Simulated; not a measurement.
System: Rb₂Te, space group Fm-3m (No. 225).

The given structure:
```
CELL_PARAMETERS angstrom
0.00000 4.27615 4.27615
4.27615 0.00000 4.27615
4.27615 4.27615 0.00000
ATOMIC_POSITIONS crystal
Rb 0.25000 0.25000 0.25000
Rb 0.75000 0.75000 0.75000
Te 0.00000 0.00000 0.00000
```

Calculation: Born effective charges by linear response at the zone centre, in units of the proton charge, Cartesian axes of the given cell; DFT, r2SCAN, plane waves, PAW. Level: r2SCAN, no spin polarisation.

| setting | value |
| --- | --- |
| periodic directions | 3 |
| potentials | PAW |
| wave cutoff | 500 eV |
| k mesh | 4×4×4 |

What does the calculation give for the mean Born effective charge of each atom? The cases: Rb 1; Rb 2; Te.

The largest in size is that of Te, −1.94 e, and the charges add up to 0.00 e. The charges are isotropic.

```json
{"atom": "Rb 1", "mean Born effective charge (e)": "0.969"}
{"atom": "Rb 2", "mean Born effective charge (e)": "0.969"}
{"atom": "Te", "mean Born effective charge (e)": "-1.937"}
```

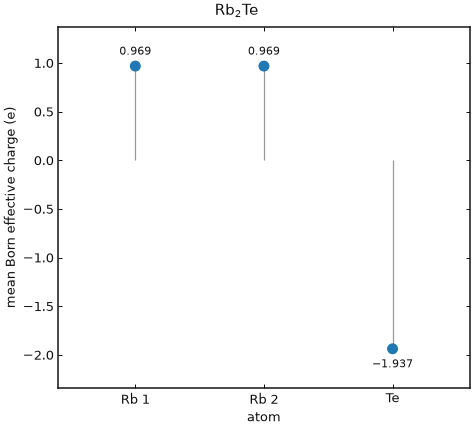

The run behind this (3 atoms in its input) needed 75 s on 2 threads of Arm Neoverse V2, with a peak memory of 1.5 GiB. The command was `dft run input.yaml --threads 2 --pin off --max-ram 2211MiB --backend cpu --events-out ev --progress --plain --runs-dir out`. The host was shared with other jobs. The program was a development build.
